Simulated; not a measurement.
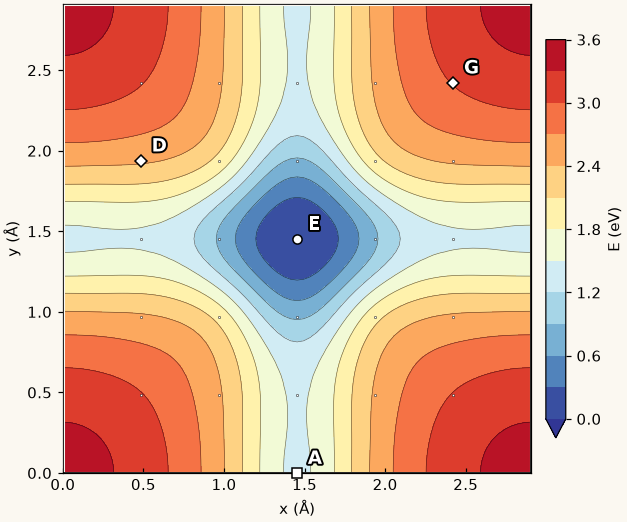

O on a Ti(100) slab cut from the Fm-3m phase, its upper half relaxed before the scan (3 atoms of substrate and one adsorbate in a 1 × 1 cell). O is moved over the surface cell; relaxed at each place: the height of the adsorbate's atoms; substrate rigid; the origin of the map has the adsorbate above Ti3. Places are given modulo a cell vector. The map is drawn in real space over the plane of the surface. The grid has 6 × 6 points; 10 points were computed and 26 follow by symmetry. Energies: eV, counted from the lowest grid point. With one adsorbate in each 1 × 1 cell, its nearest image is 2.9 Å away, so neighbouring adsorbates interact. The runs have no spin polarisation; a magnetic state may lie lower. These are results of DFT PBE, scalar-relativistic, plane waves, PAW, not measurements. Settings: cutoff 420 eV, k-mesh 9×9×1, gaussian smearing 0.1 eV, no spin polarisation.

Drawn: filled contours, dots at the grid points, the outline of one cell of the plane, lettered points. Between grid points the surface is interpolated.

### Is A the lowest point of the computed grid?

No. A lies 1.45 eV above the lowest grid point, which is at a fourfold hollow over a second-layer Ti atom, (3/6, 3/6) of the cell vectors. It is a local minimum.

### Rank the lettered points by energy, lowest first.

E (0.00 eV), A (1.45 eV), D (2.44 eV), G (3.01 eV).

Cost: the run behind this (4 atoms in its input) needed 8.6 min on one thread of AMD EPYC 7R43 (Zen 3). Launch command: `dft run input.yaml --threads 1 --pin off --max-ram 3072MiB --backend cpu --events-out ev --progress --plain --runs-dir out`. The host was shared, and the program was a development build.
